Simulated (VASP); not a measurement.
## Ge2Mo: 7 runs along one coordinate

System: Ge2Mo (I4/mmm, 3 atoms in the cell).
Method: Kohn-Sham DFT of a periodic cell, PBE, VASP PAW PBE potentials, recommended, no spin polarisation (VASP 6.6.1).

The 7 runs differ only in the geometry, by an even scaling of the cell at fixed fractional positions. The structure derives from a Materials Project entry.

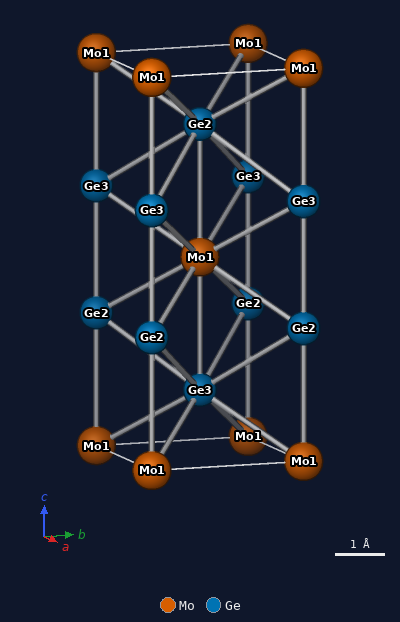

Figure 1. The structure of run 4 (ball-and-stick view of the cell 2 times as large as that of the calculation, set on its symmetry axes, seen slightly off an axis; atoms are numbered from 1 in the order of the input).

**INCAR of run 4**
```
SYSTEM = Ge2Mo
PREC = Accurate ; ENCUT = 520
EDIFF = 1E-7 ; ISMEAR = -1
SIGMA = 0.05 ; LREAL = .False.
LASPH = .True. ; NELM = 80
ALGO = Normal ; ISIF = 2
LWAVE = .False. ; LCHARG = .True.
GGA = PE ; LELF = .True.
LVHAR = .True. ; NBANDS = 28
```

**KPOINTS of run 4**
```
regular mesh
0
Gamma
  11 11 11
  0 0 0
```

**POSCAR of run 4**
```
Ge2Mo
1.0
   -1.6600964644      1.6600964644      4.0931896642
    1.6600964644     -1.6600964644      4.0931896642
    1.6600964644      1.6600964644     -4.0931896642
Mo Ge
1 2
Direct
    0.0000000000      0.0000000000      0.0000000000
    0.3383257100      0.3383257100      0.0000000000
    0.6616742900      0.6616742900      0.0000000000
```

Command:
```bash
cat potpaw_PBE.64/Mo_sv/POTCAR potpaw_PBE.64/Ge_d/POTCAR > POTCAR
mpirun -np 1 vasp_std > vasp.out
```

Run 3 has the same physical settings and fractional positions; its lattice vectors (Å) are:
```
  -1.648955    1.648955    4.065718
   1.648955   -1.648955    4.065718
   1.648955    1.648955   -4.065718
```

**Results, with one run withheld**

```tsv
run	volume per atom (Å³)	free energy per atom, from the lowest run given (meV)	pressure (GPa)
1	14.138	63.67	17.29
2	14.439	35.69	12.42
3	14.740	?	?
4	15.041	4.73	4.19
5	15.341	0.00	0.72
6	15.642	1.43	−2.38
7	15.943	8.37	−5.15
```

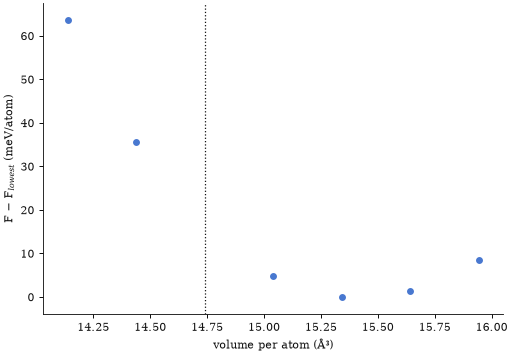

Figure 2. Free energy per atom of the runs given; the dotted line marks run 3.

What should run 3 give?

A cubic polynomial in V^(−2/3) (the Birch–Murnaghan form), fitted to the 6 runs given, misses them by under 0.01 meV per atom. With x = V^(−2/3) − 0.16392 Å⁻², it reads F = 4.0351 + 3405.7 x + 6.8979e+05 x² + 1.4948e+06 x³ (meV per atom). At run 3 it gives 16.35 meV per atom, and the run itself gives 16.35. The slope of the fit gives a pressure −dF/dV of 8.16 GPa there, and the run prints 8.07 GPa. The two needn't agree exactly: the fit is approximate, and the printed stress carries an error of its own. The fit has its minimum at 15.418 Å³ per atom, where V d²F/dV² gives 163 GPa. Cell shape and fractional positions are held, so this is the stiffness under even scaling; the relaxed bulk modulus wasn't computed.

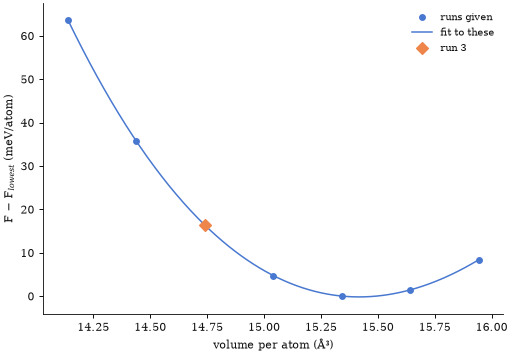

Figure 3. The fit and the withheld run.

**OSZICAR and lines of OUTCAR (run 3)**
```
N       E                     dE             d eps       ncg     rms          rms(c)
DAV:   1     0.357221140606E+03    0.35722E+03   -0.21032E+04  9228   0.402E+03
DAV:   2     0.236005789151E+02   -0.33362E+03   -0.32380E+03  7068   0.715E+02
DAV:   3    -0.196172084035E+02   -0.43218E+02   -0.42256E+02  7808   0.171E+02
DAV:   4    -0.210805503583E+02   -0.14633E+01   -0.14547E+01  8284   0.334E+01
DAV:   5    -0.211029727361E+02   -0.22422E-01   -0.22416E-01  7820   0.463E+00    0.164E+01
DAV:   6    -0.205095991551E+02    0.59337E+00   -0.48083E+00  7484   0.103E+01    0.364E+00
DAV:   7    -0.203687888846E+02    0.14081E+00   -0.10013E+00  8520   0.697E+00    0.363E+00
DAV:   8    -0.203303233937E+02    0.38465E-01   -0.12388E-01  7708   0.232E+00    0.372E-01
DAV:   9    -0.203290854596E+02    0.12379E-02   -0.51729E-03  8772   0.894E-01    0.175E-01
DAV:  10    -0.203290102774E+02    0.75182E-04   -0.75474E-04  7772   0.268E-01    0.516E-02
DAV:  11    -0.203290105036E+02   -0.22621E-06   -0.11936E-04  8808   0.119E-01    0.210E-02
DAV:  12    -0.203290124905E+02   -0.19869E-05   -0.14377E-05  9800   0.261E-02    0.487E-03
DAV:  13    -0.203290122743E+02    0.21623E-06   -0.16726E-06  8916   0.125E-02    0.147E-03
DAV:  14    -0.203290123404E+02   -0.66122E-07   -0.52640E-08  4284   0.195E-03
   1 F= -.20329012E+02 E0= -.20326254E+02  d E =-.551662E-02
[... from OUTCAR:]
  free energy    TOTEN  =       -20.32901234 eV
  energy without entropy =      -20.32349572  energy(sigma->0) =      -20.32625403
 E-fermi :  10.7793     XC(G=0): -12.9735     alpha+bet :-17.7305
  free  energy   TOTEN  =       -20.3290123404 eV
  energy  without entropy=      -20.3234957248  energy(sigma->0) =      -20.32625403
```

Wall times with 3 atoms in the input: PBE single point, 4.8 min; PBE equation of state (6 runs), 4.5 to 6 min each. They ran on one MPI rank of Intel Xeon Platinum 8375C (Ice Lake). This isn't a like-for-like benchmark. The hosts were shared with other jobs.
